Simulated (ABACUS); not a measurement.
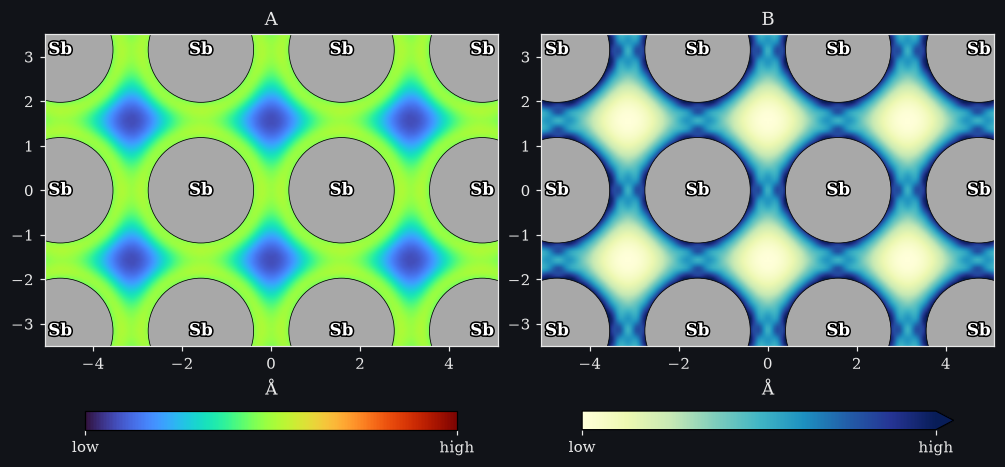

Sb: 2 fields on the (100) plane of the conventional cell, with unlabelled colour scales. Grey discs cover the atomic cores.

Space group Pm-3m.

All numbers below come from ABACUS 3.10.1, Kohn-Sham DFT of a periodic cell, PBE, PseudoDojo NC SR 0.4.1 PBE standard.

```
Sb
1.0
     3.16000    0.00000    0.00000
     0.00000    3.16000    0.00000
     0.00000    0.00000    3.16000
Sb
1
Direct
  0.00000 0.00000 0.00000
```

Which field does each panel show? The fields are: electron localisation function and valence pseudo-density.

Panel A: electron localisation function. Panel B: valence pseudo-density. From the grid: Sb–Sb (3.16 Å): the density is about 0.2 e/Å³ at the midpoint; the ELF is about 0.50 at the midpoint.

The PBE single point behind this took 1.5 s of wall time on 4 MPI ranks of Intel Xeon Platinum 8581C (Emerald Rapids). Launch command: `OMP_NUM_THREADS=1 mpirun -np 4 abacus > log`. The host was shared with other jobs, which can slow a run.
